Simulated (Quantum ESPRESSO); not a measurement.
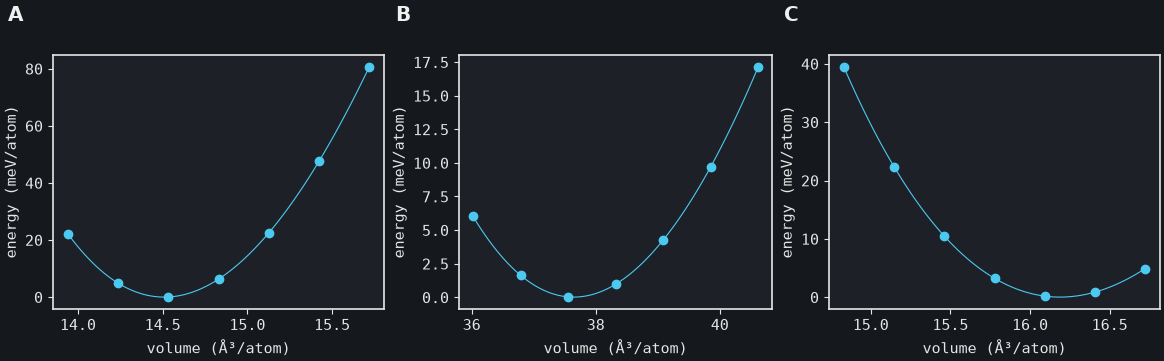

Each panel shows the energy against volume for one of these solids: La, Im-3m (No. 229); MgPd, Pm-3m (No. 221); Tc, Fm-3m (No. 225).

Calculation (Quantum ESPRESSO 7.5): plane-wave DFT, no spin polarisation; energies at scaled volumes of the given cell, shape and fractions fixed, counted from the fit's minimum, third-order Birch-Murnaghan fit. Level: PBE.

> Which panel belongs to which solid?

A is Tc (energy from 0.03 meV/atom to 80.66 meV/atom, V0 14.51 Å³/atom, B0 296 GPa); B is La (energy from 0.02 meV/atom to 17.16 meV/atom, V0 37.64 Å³/atom, B0 25.9 GPa); C is MgPd (energy from 0.17 meV/atom to 39.51 meV/atom, V0 16.19 Å³/atom, B0 94.3 GPa).

Cost: 3 timed runs behind this (PBE equation of state) took 48 s to 7.9 min of wall time each, on one thread of Arm Neoverse V2 or Intel Xeon Platinum 8259CL (Skylake/Cascade Lake). The hosts were shared, so the times are rough.
